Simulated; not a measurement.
# VSi$_{35}$ (cell with a defect): what the fields show

Input

```
crystal:
  lattice:
    - [-5.7769209523, 3.3353068668, -6.3650227274]
    - [5.7769209522, 3.3353068669, -6.3650227274]
    - [1.0e-10, -6.6706137337, -6.3650227274]
  atoms:
    - { symbol: V, position: [0.4238300741, 0.081904293, 0.4220024782], spin: 2.0 }
    - { symbol: Si, position: [0.7568007977, 0.090134131, 0.090134131] }
    - { symbol: Si, position: [0.090134131, 0.4234674644, 0.4234674644] }
    - { symbol: Si, position: [0.7568007977, 0.7568007977, 0.4234674644] }
    - { symbol: Si, position: [0.4234674644, 0.4234674644, 0.090134131] }
    - { symbol: Si, position: [0.090134131, 0.090134131, 0.7568007977] }
    - { symbol: Si, position: [0.7568007977, 0.4234674644, 0.7568007977] }
    - { symbol: Si, position: [0.090134131, 0.7568007977, 0.090134131] }
    - { symbol: Si, position: [0.4234674644, 0.7568007977, 0.7568007977] }
    - { symbol: Si, position: [0.0345785755, 0.0345785755, 0.3679119088] }
    - { symbol: Si, position: [0.3679119088, 0.0345785755, 0.0345785755] }
    - { symbol: Si, position: [0.7012452421, 0.3679119088, 0.3679119088] }
    - { symbol: Si, position: [0.3679119088, 0.7012452421, 0.3679119088] }
    - { symbol: Si, position: [0.0345785755, 0.3679119088, 0.0345785755] }
    - { symbol: Si, position: [0.7012452421, 0.0345785755, 0.7012452421] }
    - { symbol: Si, position: [0.3679119088, 0.3679119088, 0.7012452421] }
    - { symbol: Si, position: [0.7012452421, 0.7012452421, 0.0345785755] }
    - { symbol: Si, position: [0.0345785755, 0.7012452421, 0.7012452421] }
    - { symbol: Si, position: [0.3008856391, 0.9722505918, 0.2945419816] }
    - { symbol: Si, position: [0.6320880912, 0.9654214245, 0.9654214245] }
    - { symbol: Si, position: [0.9654214245, 0.2987547579, 0.2987547579] }
    - { symbol: Si, position: [0.6320880912, 0.6320880912, 0.2987547579] }
    - { symbol: Si, position: [0.2987547579, 0.2987547579, 0.9654214245] }
    - { symbol: Si, position: [0.9654214245, 0.9654214245, 0.6320880912] }
    - { symbol: Si, position: [0.6320880912, 0.2987547579, 0.6320880912] }
    - { symbol: Si, position: [0.9654214245, 0.6320880912, 0.9654214245] }
    - { symbol: Si, position: [0.2987547579, 0.6320880912, 0.6320880912] }
    - { symbol: Si, position: [0.909865869, 0.909865869, 0.2431992023] }
    - { symbol: Si, position: [0.2431992023, 0.909865869, 0.909865869] }
    - { symbol: Si, position: [0.5760918755, 0.2448350023, 0.2452603508] }
    - { symbol: Si, position: [0.2431992023, 0.5765325356, 0.2431992023] }
    - { symbol: Si, position: [0.909865869, 0.2431992023, 0.909865869] }
    - { symbol: Si, position: [0.5731116846, 0.9128372416, 0.5827914916] }
    - { symbol: Si, position: [0.2490582222, 0.2412578068, 0.5678708023] }
    - { symbol: Si, position: [0.5765325356, 0.5765325356, 0.909865869] }
    - { symbol: Si, position: [0.909865869, 0.5765325356, 0.5765325356] }
  host:
    lattice:
      - [3.8512806348, 0.0, 0.0]
      - [-1.9256403174, 3.3353068669, 0.0]
      - [0.0, 0.0, 6.3650227274]
    atoms:
      - { symbol: Si, position: [0.3333333333, 0.6666666667, 0.0629309403] }
      - { symbol: Si, position: [0.6666666667, 0.3333333333, 0.5629309403] }
      - { symbol: Si, position: [0.3333333333, 0.6666666667, 0.4370690597] }
      - { symbol: Si, position: [0.6666666667, 0.3333333333, 0.9370690597] }
basis:
  ecutwfc: 420
  xc_grid: 2
kpoints:
  mp_grid: { grid: [2, 2, 2], shift: [0.5, 0.5, 0.5] }
hamiltonian:
  xc: pbe
scf:
  occupations: { method: gaussian, width: 0.02 }
output:
  forces: true
  stress: false
  eigenvalues: true
  populations: true
  charged_corrections:
    defect_position: [0.42346746, 0.09013413, 0.42346746]
    epsilon: [[12.6179, 0.0, 0.0], [0.0, 12.6179, 0.0], [0.0, 0.0, 13.7065]]
  write_density: true
  write_potential: true
  elf: true
  volumetric_format: npy
magnetization:
  spin_polarized: true
relax:
  adjacent_minimum: "off"
  f_tol: 0.025
  max_steps: 45
```

Command:

```sh
dft run input.yaml --threads 4 --pin off --max-ram 10240MiB --backend cpu --events-out ev --progress --plain --runs-dir out
```

The fields are those of the run's last geometry, not of the input's.

Spin-polarised.

Theory: DFT PBE, scalar-relativistic, plane waves, PAW.

The density is the valence pseudo-density of a PAW calculation; it isn't the true density close to the nuclei.

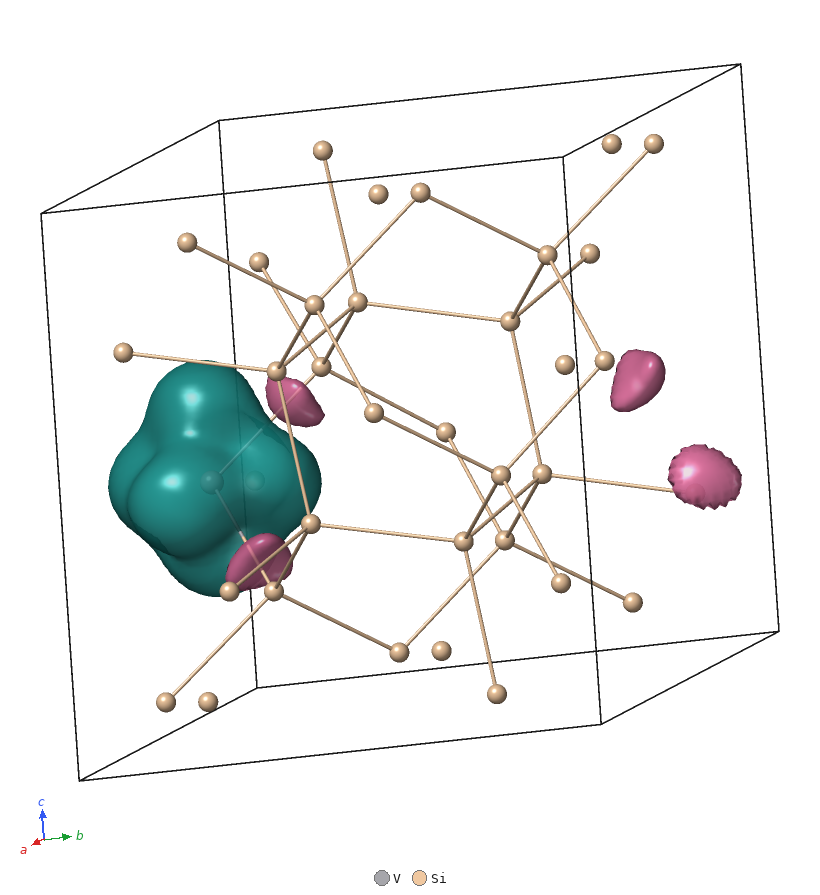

Figure 1. Isosurfaces of the spin density (up minus down) at +0.01 (teal) and −0.01 e/Å³ (pink), seen slightly off an axis. Sticks mark near contacts.

Which atoms carry the moments, and with what signs?

Answer. The largest spin moments sit on V: +1.0 μB in one cell of 36 atoms: a single local moment. The cell of the calculation (36 atoms) carries 1.0 μB of net spin moment.

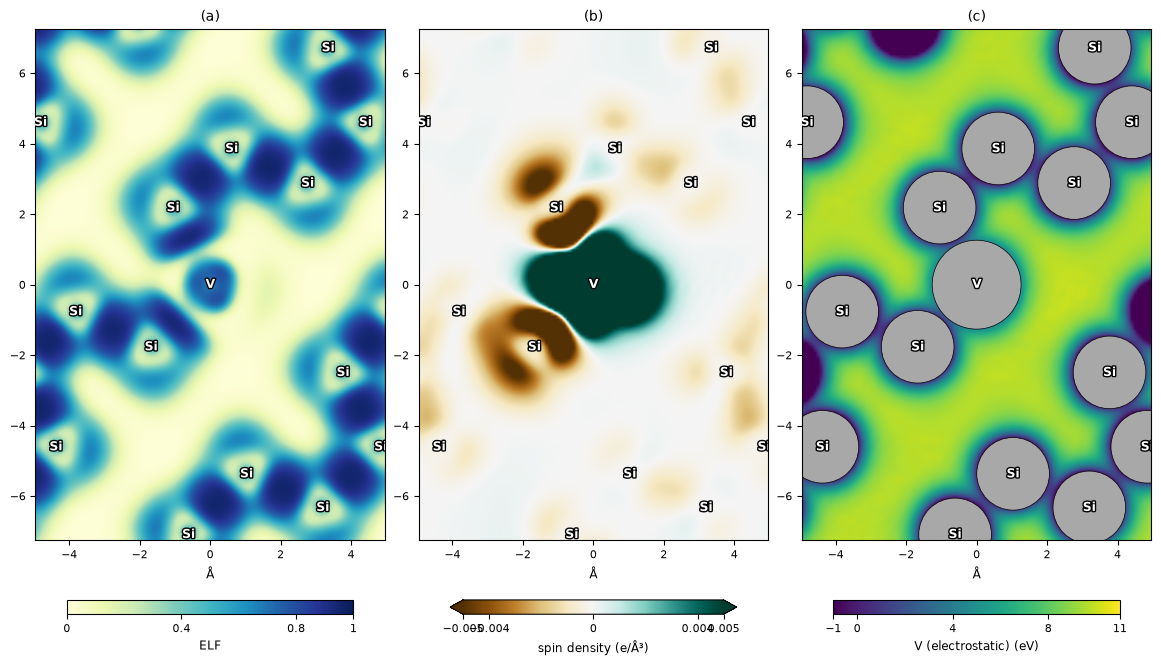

Figure 2. (a) electron localisation function; (b) spin density; (c) electrostatic potential energy of an electron on the (101̄) plane of the calculation cell. Grey discs cover the atomic cores in the potential map.

What does the map show?

Answer.
- Atoms in the plane: V and Si.
- Si–Si (2.38 Å): the ELF peaks at about 0.95 between the atoms, as expected for a covalent bond.
- V–Si (2.43 Å): the ELF peaks at about 0.95 in the valence shell of Si, 0.9 Å from its nucleus, and is about 0.80 at the midpoint.
- The features right at V lie inside the PAW spheres, where the map follows smoothed inner orbitals and isn't to be read closely.
- Outside the cores the potential energy rises away from the atoms and is highest about 2.4 Å from the nearest atoms; its zero is arbitrary.

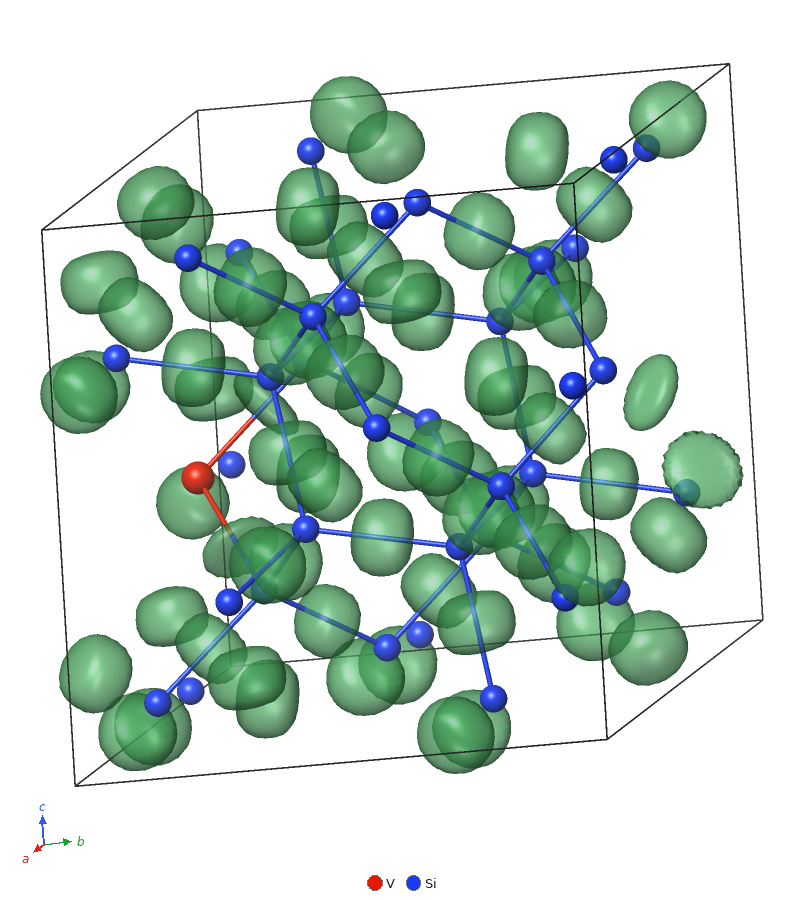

Figure 3. Isosurface of the electron localisation function at 0.85 (green), seen slightly off an axis. Core shells and regions of very low density are left out. Sticks mark near contacts.

Describe the localisation domains.

Answer. The ELF exceeds this value in 68 regions between bonded Si–Si atoms (shared pairs) and four lobes of the valence shell of Si pointing towards V (polar bonds), counted in one cell of 36 atoms. Regions shared between cells count once. Profiles from the grid: Si–Si (2.36 Å): the ELF peaks at about 0.95 between the atoms: a shared electron pair.

The PBE relaxation behind this (36 atoms in its input) took 2.9 min on 4 threads of Arm Neoverse V2, with a peak memory of 2 GiB. The machine was shared with other jobs. The program was a development build.
